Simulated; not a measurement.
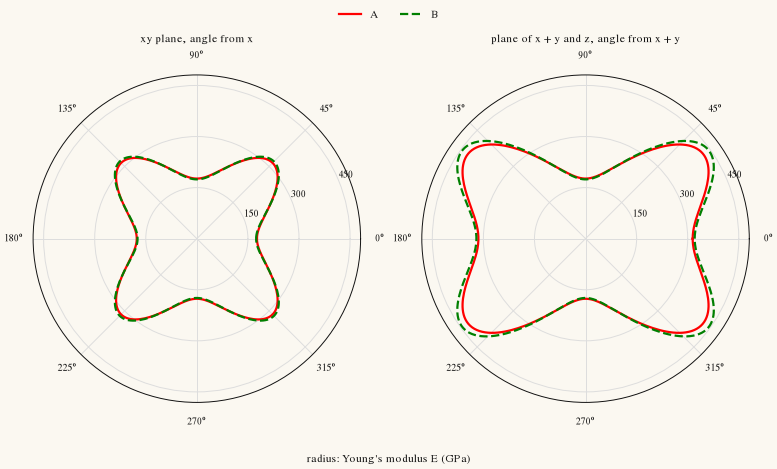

The figure compares two calculations of the directional Young's modulus. The first is for AlN, space group F-43m (No. 216).

Starting cell:
```
CELL_PARAMETERS angstrom
0.00000 2.16403 2.16403
2.16403 0.00000 2.16403
2.16403 2.16403 0.00000
ATOMIC_POSITIONS crystal
Al 0.00000 0.00000 0.00000
N 0.75000 0.75000 0.75000
```

Calculation: elastic stress-strain coefficients at zero temperature from small strains of the given cell, Voigt order xx yy zz yz xz xy, Cartesian axes of the cell vectors; plane waves with PAW datasets, Γ-centred k mesh. Level: PBE, no spin polarisation.

wave cutoff 420 eV; k mesh 10×10×10; occupations fixed; ions relaxed; strain amplitude 0.002.

In the second, the cell is expanded by 2.7 % in volume, to 10.41 Å³/atom.

Q: Which of A and B is the second calculation, and what did the change do?

A: A. The bulk modulus falls from 234.6 to 211.7 GPa (−10 %), the shear modulus hardly changes (121.7 and 120.6 GPa), the least Young's modulus over all directions hardly changes (174.1 and 176.5 GPa) and the largest falls from 445.3 to 425.7 GPa (−4.4 %). The shift of the bulk modulus amounts to a pressure derivative K′ = −d ln K/d ln V of 3.82.

Cost: two timed runs behind this (PBE elastic-constant; inputs of 2 atoms) needed 17 s of wall time each, on one thread of AMD EPYC 9R45 (Zen 5). Launch command: `dft run input.yaml --threads 1 --pin off --max-ram 3072MiB --backend cpu --events-out ev --progress --plain --runs-dir out`. The hosts were shared with other jobs. The program was a development build.
